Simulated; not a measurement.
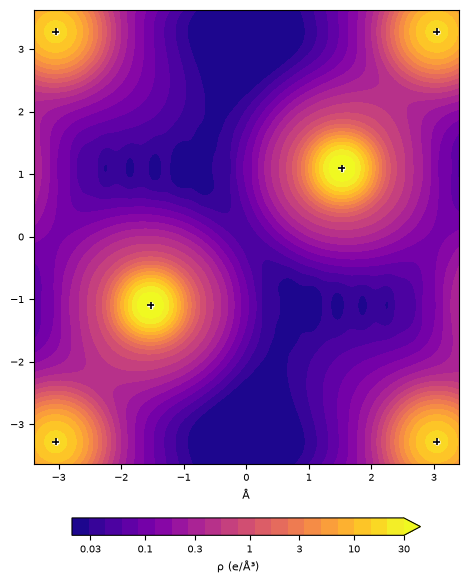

The valence pseudo-density on a plane through atoms (crosses mark nuclei in the plane).

These are results of Kohn-Sham DFT of a periodic cell, r2SCAN, built-in PAW, not measurements.

Candidates:
A. PtS$_{2}$, a = 3.54 Å, b = 3.54 Å, c = 5.04 Å, α = 90.00°, β = 90.00°, γ = 120.00°. Space group P-3m1; not relaxed (largest force 1.2 eV/Å); computed pressure about 9 GPa in this cell.
B. SnSe$_{2}$, a = 3.79 Å, b = 3.79 Å, c = 6.09 Å, α = 90.00°, β = 90.00°, γ = 120.00°. Space group P-3m1; not relaxed (largest force 0.7 eV/Å); computed pressure about 5 GPa in this cell.
C. HfS$_{2}$, a = 3.66 Å, b = 3.66 Å, c = 6.10 Å, α = 90.00°, β = 90.00°, γ = 120.00°. Space group P-3m1; a cell that goes back to a database of computed crystals (as listed there, or changed since), not necessarily the ambient phase.

### Which candidate gave the map?

Candidate B: SnSe$_{2}$ on the (110) plane of the conventional cell, which holds Sn and Se. Sn–Se (2.66 Å): the density is about 0.43 e/Å³ at the midpoint.

Wall-clock times with 3 atoms in the input: r2SCAN single point (2 runs), 6.8 to 7.1 s each on 1 to 2 threads; r2SCAN band structure, 9.6 s on 2 threads. They ran on Intel Xeon at 2.3 GHz or Intel Xeon at 2.7 GHz. Each time covers all that its run computed. The hosts were shared, and the program was a development build.
